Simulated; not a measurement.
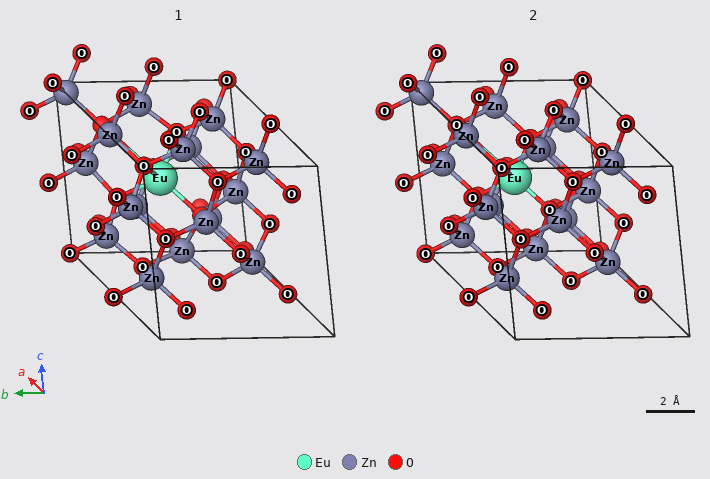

Two geometries of a defect cell of composition EuZn17O18, drawn at one scale. One is the start of a relaxation, the other its converged end. The picture is a ball-and-stick view of the cell of the calculation (origin shifted), seen from a free direction.

The calculation used DFT PBE+U, scalar-relativistic, plane waves, PAW. (plane-wave cutoff 420 eV; k-point mesh 2 × 2 × 2; occupations gaussian; smearing width 0.02 eV; mesh shifted by (0.5, 0.5, 0.5); U Eu 6.0 eV; collinear spin; atoms relaxed in a fixed cell; force threshold 0.03 eV/Å; at most 40 steps)

Question: Which geometry has the lower energy?

Answer: Structure 1 is the relaxed one. The energy falls by 2.360 eV per cell of the calculation in 4 geometry steps. The largest force component goes from 4.1 to 0.021 eV/Å. An O atom moves most: 0.37 Å along [−1 −1 −1]. Largest moves by element: O 0.37 Å, Zn 0.11 Å, Eu 0.05 Å. The cell stays as it was. Near-neighbour distances that change, for instance: Eu–O 2.007 → 2.330 Å, Eu–O 1.999 → 2.297 Å, Eu–O 3.287 → 3.331 Å, O–Zn 2.007 → 1.964 Å. Bond angles that change, for instance: O–Zn–O 108.7° → 100.2°, Eu–O–Zn 108.7° → 100.7°, Eu–O–Zn 110.3° → 102.4°. Cost: 3 min on 8 threads of Intel(R) Xeon(R) Processor @ 2.50GHz (Skylake/Cascade Lake), on a shared host, peak memory 2.1 GiB.

Limits of the set-up: the periodic images lie only 7.8 Å apart, so the values are limited by the cell's size.
